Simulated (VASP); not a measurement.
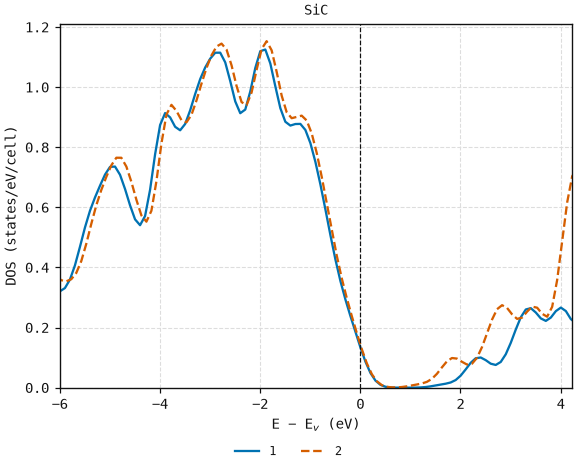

Total densities of states of zincblende SiC, space group F-43m (No. 216), 2 atoms in the primitive cell (cubic a = 4.358 Å), by two methods on the same cell. The DOS curves are built from the levels of the k mesh with Gaussians 0.55 eV wide, which also blur the band edges; ripples of that width can come from the mesh. Each is counted from its own valence-band top.

Which curve is which? The methods: PBEsol, r2SCAN.

Answer. 1 is r2SCAN; 2 is PBEsol. r2SCAN gives a gap of 1.73 eV and PBEsol gives a gap of 1.23 eV.

Settings. r2SCAN: VASP PAW PBE potentials, release 64 (Si, C), no spin polarisation, no spin-orbit coupling, 10×10×10 k mesh, 520 eV cutoff, Gaussian smearing of 0.02 eV (VASP 6.6.1). PBEsol: VASP PAW PBE potentials, release 64 (Si, C), no spin polarisation, no spin-orbit coupling, 10×10×10 k mesh, 520 eV cutoff, Gaussian smearing of 0.02 eV (VASP).

Gaps are the smallest over all k points computed. The PAW data sets were made with another functional. LDA, GGA and most meta-GGA functionals understate gaps. The cell was derived from a database entry in an earlier step, so it needn't be the measured one.

Wall times with 2 atoms in the input: PBEsol band structure, 9.1 s; r2SCAN band structure, 34 s. They ran on one MPI rank of Intel Xeon 6975P-C (Granite Rapids). Launch command: `mpirun -np 1 vasp_std > vasp.out`. Each time covers all that its run computed. The hosts were shared, so the times are rough.
